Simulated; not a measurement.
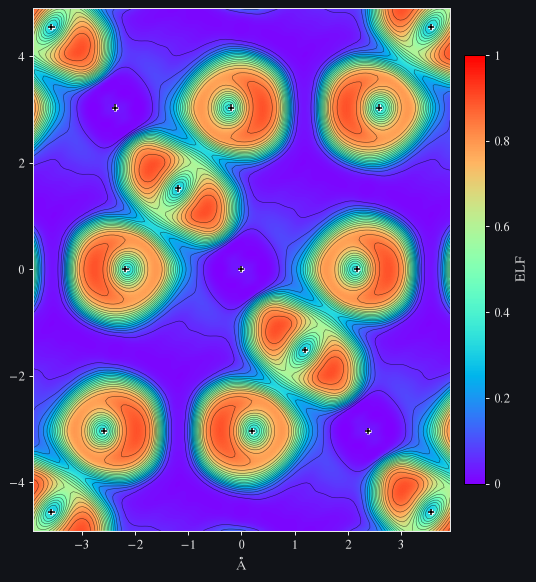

The electron localisation function on a plane through atoms (crosses mark nuclei in the plane).

The calculation used DFT PBE, scalar-relativistic, plane waves, PAW.

Candidates:
A. AlO5, a = 5.26 Å, b = 5.26 Å, c = 7.14 Å, α = 90.00°, β = 90.00°, γ = 120.00°. Space group R-3m; a structure taken from a database or generated by program, which may or may not match a known phase; spin-polarised.
B. ScAl3, a = 5.17 Å, b = 5.40 Å, c = 7.66 Å, α = 90.00°, β = 90.00°, γ = 90.00°. Space group Immm; a structure taken from a database or generated by program, which may or may not match a known phase.
C. Si2Ni, a = 5.45 Å, b = 5.45 Å, c = 5.45 Å, α = 90.00°, β = 90.00°, γ = 90.00°. Space group Fm-3m; a structure taken from a database or generated by program, which may or may not match a known phase; computed without spin polarisation.

Question: Which system is this?

Answer: Candidate A: AlO5 on the (110) plane of the conventional cell, which holds Al and O. Al–O (1.93 Å): the ELF peaks at about 0.90 in the valence shell of O, 0.7 Å from its nucleus, and is about 0.80 at the midpoint. Al–O (2.18 Å): the ELF peaks at about 0.80 in the valence shell of O, 0.6 Å from its nucleus, and is about 0.25 at the midpoint (no localised pair shows between them).

Wall time of the runs: PBE single point (3 atoms), 88 s; PBE cell relaxation (2 runs, 4 to 6 atoms), 6.2 to 7.2 min each. They ran on one thread of Intel Xeon at 2.5 GHz (Skylake/Cascade Lake). Each time covers all that its run computed. The hosts were shared with other jobs. The program was a development build.
